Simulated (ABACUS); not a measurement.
**Geometry relaxation of Re (part 2 of 2)**

Continued. System: Re (P6₃/mmc, 2 atoms in the cell). Method: Kohn-Sham DFT of a periodic cell, BLYP, GBRV ultrasoft 1.5 PBE, no spin polarisation (ABACUS 3.10.1); cutoff 544.23 eV, 9×9×5 k-mesh, fermi-dirac of 0.05 eV. The structure derives from an entry of the Crystallography Open Database.

Geometry of the input (Å; fractional positions):
```
2.7608  0.0000  0.0000
-1.3804  2.3909  0.0000
0.0000  0.0000  4.4582
Re 0.6667  0.3333  0.7500
Re 0.3333  0.6667  0.2500
```

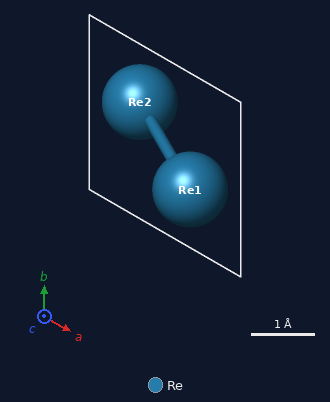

Fig. 1: The geometry at step 13 of the log (ball-and-stick view of the cell of the calculation, along the c axis; atoms are numbered from 1 in the order of the input).

### What the program printed, continued
```
----------------------------------------------------------
     Energy           Rydberg                 eV
----------------------------------------------------------
 E_KohnSham     -380.4635601059      -5176.4722988055
 E_Harris       -386.3301440951      -5256.2912688538
 E_Fermi        1.7917900651         24.3785545056
----------------------------------------------------------

 PW ALGORITHM --------------- ION=   1  ELEC=   2--------------------------------

 Density error is 0.00945645900911
                          Error Threshold = 0.00121504036875
----------------------------------------------------------
     Energy           Rydberg                 eV
----------------------------------------------------------
 E_KohnSham     -380.5569203231      -5177.7425297264
 E_Harris       -379.6979614671      -5166.0557949367
 E_Fermi        1.7104355294         23.2716692620
----------------------------------------------------------

 PW ALGORITHM --------------- ION=   1  ELEC=   3--------------------------------

 Density error is 4.91646359113e-05
                          Error Threshold = 3.15215300304e-05
----------------------------------------------------------
     Energy           Rydberg                 eV
----------------------------------------------------------
 E_KohnSham     -380.5594616190      -5177.7771058306
 E_Harris       -380.5664458134      -5177.8721306707
 E_Fermi        1.7208929514         23.4139497873
----------------------------------------------------------

 PW ALGORITHM --------------- ION=   1  ELEC=   4--------------------------------

 Density error is 6.6891237718e-06
                          Error Threshold = 1.63882119704e-07
----------------------------------------------------------
     Energy           Rydberg                 eV
----------------------------------------------------------
 E_KohnSham     -380.5595046467      -5177.7776912529
 E_Harris       -380.5798116484      -5178.0539821853
 E_Fermi        1.7207603450         23.4121455838
----------------------------------------------------------

 PW ALGORITHM --------------- ION=   1  ELEC=   5--------------------------------

 Density error is 9.2015147981e-08
                          Error Threshold = 2.22970792393e-08
----------------------------------------------------------
     Energy           Rydberg                 eV
----------------------------------------------------------
 E_KohnSham     -380.5595056393      -5177.7777047580
 E_Harris       -380.5604485459      -5177.7905336599
 E_Fermi        1.7204968685         23.4085608031
----------------------------------------------------------

 PW ALGORITHM --------------- ION=   1  ELEC=   6--------------------------------

 Density error is 1.91980118543e-08
                          Error Threshold = 3.06717159937e-10
----------------------------------------------------------
     Energy           Rydberg                 eV
----------------------------------------------------------
 E_KohnSham     -380.5595056730      -5177.7777052160
 E_Harris       -380.5582905577      -5177.7611727245
 E_Fermi        1.7204701033         23.4081966441
----------------------------------------------------------

 PW ALGORITHM --------------- ION=   1  ELEC=   7--------------------------------

 Density error is 8.91380872873e-11
                          Error Threshold = 6.39933728478e-11
----------------------------------------------------------
     Energy           Rydberg                 eV
----------------------------------------------------------
 E_KohnSham     -380.5595056769      -5177.7777052694
 E_KS(sigma->0) -380.5588179247      -5177.7683479204
 E_Harris       -380.5595179375      -5177.7778720834
 E_band         -11.4766988295       -156.1484983106
 E_one_elec     -39.3614213574       -535.5396118401
 E_Hartree      38.8865008362        529.0779866544
 E_xc           -104.3523138773      -1419.7860682160
 E_Ewald        -275.7308957739      -3751.5112971697
 E_entropy(-TS) -0.0013755044        -0.0187146981
 E_descf        0.0000000000         0.0000000000
 E_exx          0.0000000000         0.0000000000
 E_Fermi        1.7204855354         23.4084066079
----------------------------------------------------------

 charge density convergence is achieved
 final etot is -5177.7777053 eV
 EFERMI = 23.408406608 eV

 STATE ENERGY(eV) AND OCCUPATIONS    NSPIN == 1
 1/9 kpoint (Cartesian) = 0.0000 0.0000 0.0000 (905 pws)
       1       -56.3223     0.00493827
       2       -56.2226     0.00493827
       3       -18.7414     0.00493827
       4       -17.8587     0.00493827
       5       -17.8587     0.00493827
       6       -17.7043     0.00493827
       7       -17.7043     0.00493827
       8       -17.6775     0.00493827
       9        14.1037     0.00493827
      10        17.2625     0.00493827
      11        21.9562     0.00493827
      12        21.9562     0.00493827
      13        22.0108     0.00493827
      14        22.7243     0.00493827
      15        22.7243     0.00493827
      16        23.5133    0.000540011
      17        23.5133    0.000540011
      18        24.3063    7.83895e-11
      19        26.5077    5.93535e-30

 2/9 kpoint (Cartesian) = -0.039463 0.022784 0.0000 (899 pws)
       1       -56.3130      0.0296296
       2       -56.2186      0.0296296
       3       -18.7021      0.0296296
       4       -17.9465      0.0296296
       5       -17.8872      0.0296296
       6       -17.7959      0.0296296
       7       -17.7178      0.0296296
       8       -17.6951      0.0296296
       9        14.5750      0.0296296
      10        17.6895      0.0296296
      11        21.2371      0.0296296
      12        22.3779      0.0296296
      13        22.3807      0.0296296
      14        22.5934      0.0296296
      15        22.6734      0.0296296
      16        23.1201      0.0295372
      17        23.1898      0.0292602
      18        23.5191     0.00291726
      19        26.7215    4.94596e-31

 3/9 kpoint (Cartesian) = -0.078925 0.045568 0.0000 (885 pws)
       1       -56.2886      0.0296296
       2       -56.2092      0.0296296
       3       -18.5938      0.0296296
       4       -18.1683      0.0296296
       5       -18.0193      0.0296296
       6       -17.9564      0.0296296
       7       -17.7540      0.0296296
       8       -17.7479      0.0296296
       9        15.8147      0.0296296
      10        18.5098      0.0296296
      11        20.6456      0.0296296
      12        20.7946      0.0296296
      13        21.8469      0.0296296
      14        22.5401      0.0296296
      15        22.9964      0.0296218
      16        23.5778    0.000967586
      17        23.6664    0.000169215
      18        24.2333    2.02799e-09
      19        27.0844    3.48692e-34

 4/9 kpoint (Cartesian) = -0.11839 0.068351 0.0000 (895 pws)
       1       -56.2585      0.0296296
       2       -56.2010      0.0296296
       3       -18.4451      0.0296296
       4       -18.4190      0.0296296
       5       -18.2611      0.0296296
       6       -18.0315      0.0296296
       7       -17.8334      0.0296296
       8       -17.7978      0.0296296
       9        17.2008      0.0296296
      10        18.4170      0.0296296
      11        19.4443      0.0296296
      12        20.9882      0.0296296
      13        21.9573      0.0296296
      14        22.1411      0.0296296
      15        22.5229      0.0296296
      16        25.3009    1.08011e-18
      17        25.3560    3.59110e-19
      18        25.7985    5.15029e-23
      19        27.3286    2.64067e-36

 5/9 kpoint (Cartesian) = -0.15785 0.091135 0.0000 (898 pws)
       1       -56.2355      0.0296296
       2       -56.1988      0.0296296
       3       -18.5810      0.0296296
       4       -18.4128      0.0296296
       5       -18.3123      0.0296296
       6       -18.0790      0.0296296
       7       -17.9248      0.0296296
       8       -17.8273      0.0296296
       9        17.8615      0.0296296
      10        18.0429      0.0296296
      11        18.7353      0.0296296
      12        21.6297      0.0296296
      13        21.7049      0.0296296
      14        22.2485      0.0296296
      15        22.8357      0.0296293
      16        26.7696    1.89200e-31
      17        27.2329    1.78911e-35
      18        27.4306    3.42838e-37
      19        27.9009    2.82250e-41

 6/9 kpoint (Cartesian) = -0.039463 0.068351 0.0000 (893 pws)
       1       -56.2962      0.0296296
       2       -56.2119      0.0296296
       3       -18.6281      0.0296296
       4       -18.0779      0.0296296
       5       -18.0098      0.0296296
       6       -17.8863      0.0296296
       7       -17.7595      0.0296296
       8       -17.7304      0.0296296
       9        15.4445      0.0296296
      10        18.4024      0.0296296
      11        20.5859      0.0296296
      12        21.3361      0.0296296
      13        22.0165      0.0296296
      14        22.3836      0.0296296
      15        23.0949      0.0295737
      16        23.2729      0.0277798
      17        23.4189      0.0132678
      18        24.0417    9.35300e-08
      19        26.9024    1.32783e-32

[... levels at 3 further k points ...]

------------------------------------------------------------------------------------------
 TOTAL-FORCE (eV/Angstrom)
------------------------------------------------------------------------------------------
                       Re1         0.0000000000         0.0000000000         0.0000000000
                       Re2         0.0000000000         0.0000000000         0.0000000000
------------------------------------------------------------------------------------------

----------------------------------------------------------------
 TOTAL-STRESS (KBAR)
----------------------------------------------------------------
        -0.7486074602        -0.0000000000         0.0000000000
        -0.0000000000        -0.7486074602         0.0000000000
        -0.0000000000         0.0000000000        -0.9996451959
----------------------------------------------------------------
 TOTAL-PRESSURE: -0.832287 KBAR

 --------------------------------------------
 !FINAL_ETOT_IS -5177.7777052694355007 eV
 --------------------------------------------
```

### Trajectory as extended XYZ (Å, eV, eV/Å), 26 frames, from step=0 to step=25
```
2
Lattice="2.7608 0.0000 0.0000 -1.3804 2.3909 0.0000 0.0000 0.0000 4.4582" Properties=species:S:1:pos:R:3:forces:R:3 step=0 energy=-5177.67796 pressure_GPa=19.39
Re    1.3804    0.7970    3.3436    0.0000   0.0000   0.0000
Re    0.0000    1.5939    1.1145    0.0000   0.0000   0.0000
2
Lattice="2.7867 -0.0000 0.0000 -1.3934 2.4134 0.0000 0.0000 0.0000 4.4941" Properties=species:S:1:pos:R:3:forces:R:3 step=1 energy=-5177.75167 pressure_GPa=9.00
Re    1.3934    0.8045    3.3705    0.0000   0.0000   0.0000
Re    0.0000    1.6089    1.1235    0.0000   0.0000   0.0000
2
Lattice="2.8259 -0.0000 0.0000 -1.4130 2.4473 0.0000 0.0000 0.0000 4.5461" Properties=species:S:1:pos:R:3:forces:R:3 step=2 energy=-5177.77367 pressure_GPa=-4.23
Re    1.4130    0.8158    3.4096    0.0000   0.0000   0.0000
Re    0.0000    1.6315    1.1365    0.0000   0.0000   0.0000
2
Lattice="2.8246 0.0000 0.0000 -1.4123 2.4462 0.0000 0.0000 0.0000 4.5434" Properties=species:S:1:pos:R:3:forces:R:3 step=3 energy=-5177.77466 pressure_GPa=-3.75
Re    1.4123    0.8154    3.4075    0.0000   0.0000   0.0000
Re    0.0000    1.6308    1.1358    0.0000   0.0000   0.0000
2
Lattice="2.8221 0.0000 0.0000 -1.4110 2.4440 0.0000 0.0000 0.0000 4.5381" Properties=species:S:1:pos:R:3:forces:R:3 step=4 energy=-5177.77623 pressure_GPa=-2.80
Re    1.4110    0.8147    3.4036    0.0000   0.0000   0.0000
Re    0.0000    1.6293    1.1345    0.0000   0.0000   0.0000
2
Lattice="2.8187 0.0000 0.0000 -1.4093 2.4411 0.0000 0.0000 0.0000 4.5310" Properties=species:S:1:pos:R:3:forces:R:3 step=5 energy=-5177.77744 pressure_GPa=-1.55
Re    1.4093    0.8137    3.3983    0.0000   0.0000   0.0000
Re    0.0000    1.6274    1.1328    0.0000   0.0000   0.0000
2
Lattice="2.8149 0.0000 0.0000 -1.4074 2.4378 0.0000 0.0000 0.0000 4.5228" Properties=species:S:1:pos:R:3:forces:R:3 step=6 energy=-5177.77768 pressure_GPa=-0.12
Re    1.4074    0.8126    3.3921    0.0000   0.0000   0.0000
Re    0.0000    1.6252    1.1307    0.0000   0.0000   0.0000
2
Lattice="2.8115 0.0000 0.0000 -1.4058 2.4349 0.0000 0.0000 0.0000 4.5139" Properties=species:S:1:pos:R:3:forces:R:3 step=7 energy=-5177.77674 pressure_GPa=1.31
Re    1.4058    0.8116    3.3855    0.0000   0.0000   0.0000
Re    0.0000    1.6232    1.1285    0.0000   0.0000   0.0000
2
Lattice="2.8116 -0.0000 0.0000 -1.4058 2.4350 0.0000 0.0000 0.0000 4.5141" Properties=species:S:1:pos:R:3:forces:R:3 step=8 energy=-5177.77678 pressure_GPa=1.27
Re    1.4058    0.8117    3.3856    0.0000   0.0000   0.0000
Re    0.0000    1.6233    1.1285    0.0000   0.0000   0.0000
2
Lattice="2.8119 -0.0000 0.0000 -1.4059 2.4352 0.0000 0.0000 0.0000 4.5145" Properties=species:S:1:pos:R:3:forces:R:3 step=9 energy=-5177.77686 pressure_GPa=1.20
Re    1.4059    0.8117    3.3858    0.0000   0.0000   0.0000
Re    0.0000    1.6234    1.1286    0.0000   0.0000   0.0000
2
Lattice="2.8122 -0.0000 0.0000 -1.4061 2.4354 0.0000 0.0000 0.0000 4.5150" Properties=species:S:1:pos:R:3:forces:R:3 step=10 energy=-5177.77701 pressure_GPa=1.08
Re    1.4061    0.8118    3.3862    0.0000   0.0000   0.0000
Re    0.0000    1.6236    1.1287    0.0000   0.0000   0.0000
2
Lattice="2.8126 0.0000 0.0000 -1.4063 2.4358 0.0000 0.0000 0.0000 4.5156" Properties=species:S:1:pos:R:3:forces:R:3 step=11 energy=-5177.77713 pressure_GPa=0.94
Re    1.4063    0.8119    3.3867    0.0000   0.0000   0.0000
Re    0.0000    1.6239    1.1289    0.0000   0.0000   0.0000
2
Lattice="2.8131 -0.0000 0.0000 -1.4066 2.4362 0.0000 0.0000 0.0000 4.5164" Properties=species:S:1:pos:R:3:forces:R:3 step=12 energy=-5177.77726 pressure_GPa=0.76
Re    1.4066    0.8121    3.3873    0.0000   0.0000   0.0000
Re    0.0000    1.6241    1.1291    0.0000   0.0000   0.0000
2
Lattice="2.8137 -0.0000 0.0000 -1.4068 2.4367 0.0000 0.0000 0.0000 4.5173" Properties=species:S:1:pos:R:3:forces:R:3 step=13 energy=-5177.77737 pressure_GPa=0.57
Re    1.4068    0.8122    3.3880    0.0000   0.0000   0.0000
Re    0.0000    1.6245    1.1293    0.0000   0.0000   0.0000
2
Lattice="2.8143 -0.0000 0.0000 -1.4071 2.4372 0.0000 0.0000 0.0000 4.5182" Properties=species:S:1:pos:R:3:forces:R:3 step=14 energy=-5177.77752 pressure_GPa=0.36
Re    1.4071    0.8124    3.3887    0.0000   0.0000   0.0000
Re    0.0000    1.6248    1.1296    0.0000   0.0000   0.0000
2
Lattice="2.8150 -0.0000 0.0000 -1.4075 2.4379 0.0000 0.0000 0.0000 4.5193" Properties=species:S:1:pos:R:3:forces:R:3 step=15 energy=-5177.77758 pressure_GPa=0.11
Re    1.4075    0.8126    3.3895    0.0000   0.0000   0.0000
Re    0.0000    1.6252    1.1298    0.0000   0.0000   0.0000
2
Lattice="2.8158 -0.0000 0.0000 -1.4079 2.4386 0.0000 0.0000 0.0000 4.5205" Properties=species:S:1:pos:R:3:forces:R:3 step=16 energy=-5177.77771 pressure_GPa=-0.16
Re    1.4079    0.8129    3.3904    0.0000   0.0000   0.0000
Re    0.0000    1.6257    1.1301    0.0000   0.0000   0.0000
2
Lattice="2.8158 -0.0000 0.0000 -1.4079 2.4386 0.0000 0.0000 0.0000 4.5205" Properties=species:S:1:pos:R:3:forces:R:3 step=17 energy=-5177.77771 pressure_GPa=-0.16
Re    1.4079    0.8129    3.3904    0.0000   0.0000   0.0000
Re    0.0000    1.6257    1.1301    0.0000   0.0000   0.0000
2
Lattice="2.8158 -0.0000 0.0000 -1.4079 2.4385 0.0000 0.0000 0.0000 4.5205" Properties=species:S:1:pos:R:3:forces:R:3 step=18 energy=-5177.77770 pressure_GPa=-0.16
Re    1.4079    0.8128    3.3904    0.0000   0.0000   0.0000
Re    0.0000    1.6257    1.1301    0.0000   0.0000   0.0000
2
Lattice="2.8158 -0.0000 0.0000 -1.4079 2.4385 0.0000 0.0000 0.0000 4.5204" Properties=species:S:1:pos:R:3:forces:R:3 step=19 energy=-5177.77770 pressure_GPa=-0.15
Re    1.4079    0.8128    3.3903    0.0000   0.0000   0.0000
Re    0.0000    1.6257    1.1301    0.0000   0.0000   0.0000
2
Lattice="2.8158 -0.0000 0.0000 -1.4079 2.4385 0.0000 0.0000 0.0000 4.5204" Properties=species:S:1:pos:R:3:forces:R:3 step=20 energy=-5177.77770 pressure_GPa=-0.14
Re    1.4079    0.8128    3.3903    0.0000   0.0000   0.0000
Re    0.0000    1.6257    1.1301    0.0000   0.0000   0.0000
2
Lattice="2.8157 -0.0000 0.0000 -1.4079 2.4385 0.0000 0.0000 0.0000 4.5204" Properties=species:S:1:pos:R:3:forces:R:3 step=21 energy=-5177.77770 pressure_GPa=-0.14
Re    1.4079    0.8128    3.3903    0.0000   0.0000   0.0000
Re    0.0000    1.6257    1.1301    0.0000   0.0000   0.0000
2
Lattice="2.8157 -0.0000 0.0000 -1.4079 2.4385 0.0000 0.0000 0.0000 4.5203" Properties=species:S:1:pos:R:3:forces:R:3 step=22 energy=-5177.77770 pressure_GPa=-0.13
Re    1.4079    0.8128    3.3902    0.0000   0.0000   0.0000
Re    0.0000    1.6257    1.1301    0.0000   0.0000   0.0000
2
Lattice="2.8157 -0.0000 0.0000 -1.4078 2.4385 0.0000 0.0000 0.0000 4.5202" Properties=species:S:1:pos:R:3:forces:R:3 step=23 energy=-5177.77770 pressure_GPa=-0.11
Re    1.4078    0.8128    3.3902    0.0000   0.0000   0.0000
Re    0.0000    1.6256    1.1301    0.0000   0.0000   0.0000
2
Lattice="2.8156 -0.0000 0.0000 -1.4078 2.4384 0.0000 0.0000 0.0000 4.5202" Properties=species:S:1:pos:R:3:forces:R:3 step=24 energy=-5177.77770 pressure_GPa=-0.10
Re    1.4078    0.8128    3.3901    0.0000   0.0000   0.0000
Re    0.0000    1.6256    1.1300    0.0000   0.0000   0.0000
2
Lattice="2.8156 -0.0000 0.0000 -1.4078 2.4384 0.0000 0.0000 0.0000 4.5201" Properties=species:S:1:pos:R:3:forces:R:3 step=25 energy=-5177.77771 pressure_GPa=-0.08
Re    1.4078    0.8128    3.3901    0.0000   0.0000   0.0000
Re    0.0000    1.6256    1.1300    0.0000   0.0000   0.0000
```

### Summary

```json
{"quantity": "outcome", "value": "converged"}
{"quantity": "space group (tolerance 0.01 Å)", "value": "P6₃/mmc (194)"}
{"quantity": "electrons treated", "value": "30"}
{"quantity": "free energy", "value": "−5177.7777 eV"}
{"quantity": "Fermi energy", "value": "23.408 eV"}
{"quantity": "gap on the k-point mesh", "value": "none (metallic)"}
{"quantity": "pressure", "value": "−0.08 GPa"}
{"quantity": "final volume", "value": "31.03 Å³"}
{"quantity": "largest force (length of the vector) at the end", "value": "under 0.001 eV/Å"}
{"quantity": "final cell", "value": "a = 2.816 Å, b = 2.816 Å, c = 4.520 Å, α = 90.00°, β = 90.00°, γ = 120.00°"}
{"quantity": "hardware", "value": "4 threads of Intel Xeon (Sapphire Rapids), 16 GiB of memory available, shared host"}
```

### Remarks

Spin–orbit coupling is left out, which matters for Re.
